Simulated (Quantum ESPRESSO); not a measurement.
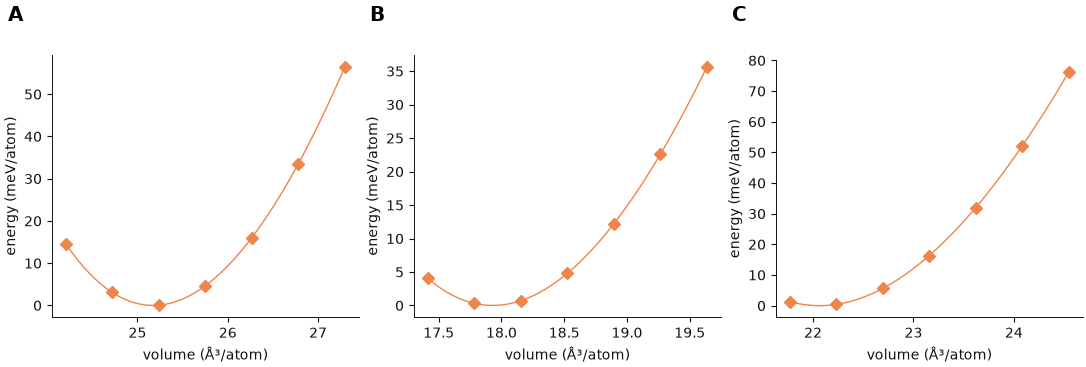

Each panel shows the energy against volume for one of these solids: Ge, I4_1/amd (No. 141); HfS₂, P-3m1 (No. 164); Te₂W, Pmn2_1 (No. 31).

How it was computed, with Quantum ESPRESSO 7.5: plane-wave DFT, no spin polarisation; energies at scaled volumes of the given cell, shape and fractions fixed, counted from the fit's minimum, third-order Birch-Murnaghan fit. Level: LDA.

Which panel belongs to which solid?

A is Te₂W (energy from 0.03 meV/atom to 56.40 meV/atom, V0 25.17 Å³/atom, B0 117 GPa); B is Ge (energy from 0.31 meV/atom to 35.61 meV/atom, V0 17.93 Å³/atom, B0 82.5 GPa); C is HfS₂ (energy from 0.41 meV/atom to 76.22 meV/atom, V0 22.06 Å³/atom, B0 105 GPa).

For Ge, limits of the calculation: the atomic fractions, and in a volume scan the shape, are frozen while scaling, which makes layered, chain and framework solids too stiff.

For HfS₂, limits of the calculation: the atomic fractions, and in a volume scan the shape, are frozen while scaling, which makes layered, chain and framework solids too stiff.

For Te₂W, limits of the calculation: coarse k mesh; the atomic fractions, and in a volume scan the shape, are frozen while scaling, which makes layered, chain and framework solids too stiff.

Cost: 3 timed runs behind this (LDA equation of state; inputs of 2 to 12 atoms) needed 5.7 to 25 min of wall time each, on 1 to 2 threads or MPI ranks of Arm Neoverse V1 or Intel Xeon Platinum 8375C (Ice Lake). Launch command of the longest: `OMP_NUM_THREADS=1 mpirun -n 2 pw.x -in pw.in > pw.out`. The hosts were shared, so the times are rough.
